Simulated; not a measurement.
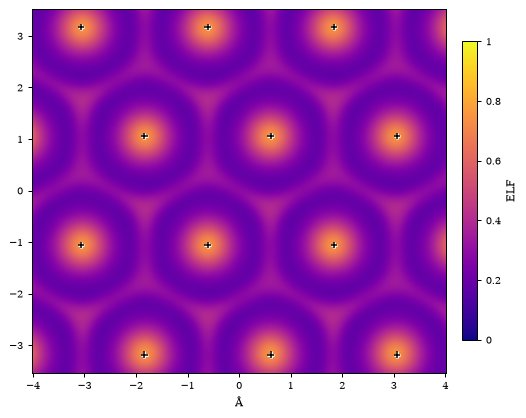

The electron localisation function on a plane through atoms (crosses mark nuclei in the plane).

Level of theory: Kohn-Sham DFT of a periodic cell, PBE, built-in PAW.

Candidates:
A. MoS2, a = 5.49 Å, b = 3.20 Å, c = 34.48 Å, α = 90.00°, β = 90.00°, γ = 89.71°. Space group P-1; a cell that goes back to a database of computed crystals (as listed there, or changed since), not necessarily the ambient phase.
B. Ni, a = 2.45 Å, b = 2.45 Å, c = 4.07 Å, α = 90.00°, β = 90.00°, γ = 120.00°. Space group P6₃/mmc; a cell that goes back to a database of computed crystals (as listed there, or changed since), not necessarily the ambient phase; computed pressure about 35 GPa in this cell; spin-polarised.
C. HfO2, a = 5.27 Å, b = 5.00 Å, c = 5.03 Å, α = 90.00°, β = 90.00°, γ = 90.00°. Space group Pca2₁; a cell that goes back to a database of computed crystals (as listed there, or changed since), not necessarily the ambient phase; computed pressure about 7 GPa in this cell.

> Which system is this?

Candidate B: Ni on the (001) plane of the conventional cell, which holds Ni. Ni–Ni (2.45 Å): the ELF is about 0.30 at the midpoint (no shared electron pair shows on this line).

Wall-clock times: PBE single point (2 atoms), 2.7 s on 2 threads of Arm Neoverse V1; PBE relaxation (2 runs, 12 atoms), 62 to 81 s each on 4 threads of Arm Neoverse V2. Each time covers all that its run computed. The hosts were shared, so the times are rough. The program was a development build.
